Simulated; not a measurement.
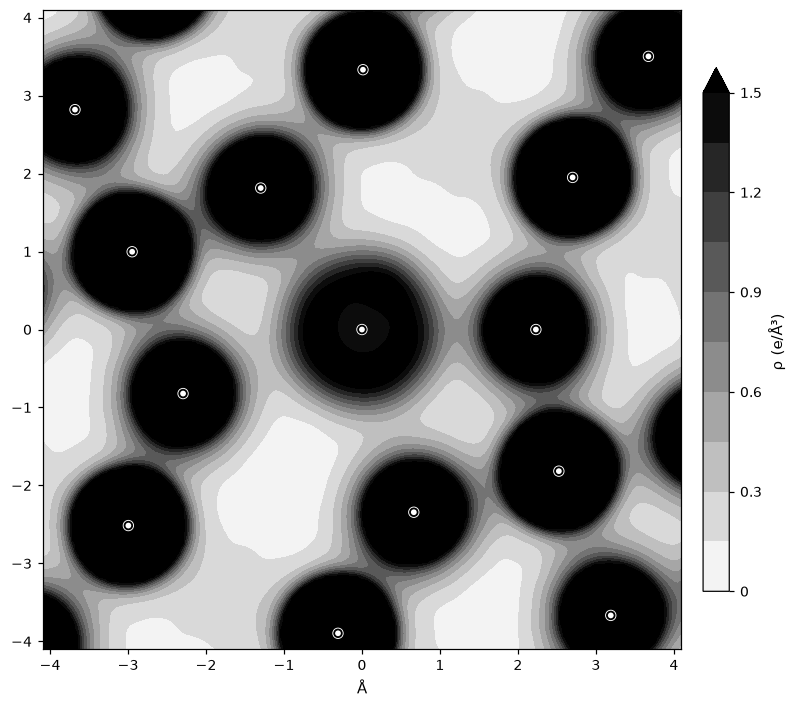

A point defect in TiO2, in a 48-site supercell (relaxed): valence pseudo-density, on a plane through the defect site (centre) and two of its neighbours; periodic copies of the defect may show near the edges. Circles mark nuclei.

Host space group Imma; k mesh 2×2×2, Gaussian smearing of 0.05 eV; spin-polarised. The host cell comes from a database of computed structures, not from a measurement. Periodic copies of the defect are only 6.6 Å apart, so its states may overlap. The defect started at one place with small seeded moments; other sites and spin states weren't tried.

The calculation used DFT PBE, scalar-relativistic, plane waves, PAW.

Which defect is it: a titanium vacancy, La on a titanium site or interstitial Li?

Answer. La on a titanium site: the site holds an atom whose density differs from that of its host twins. Counted by group (filled d shells left out), the cell holds 1 valence electron fewer than the perfect one, and no moment. The electron count is odd, yet no moment remains: both spins share partly filled bands (by smearing, or filled at some k-points only), which isn't shown to be the ground state.

Run times: 2.1 min (neutral defect) and 9 s (perfect supercell), on 4 threads of Intel(R) Xeon(R) 6975P-C (Granite Rapids), with other jobs on the host.
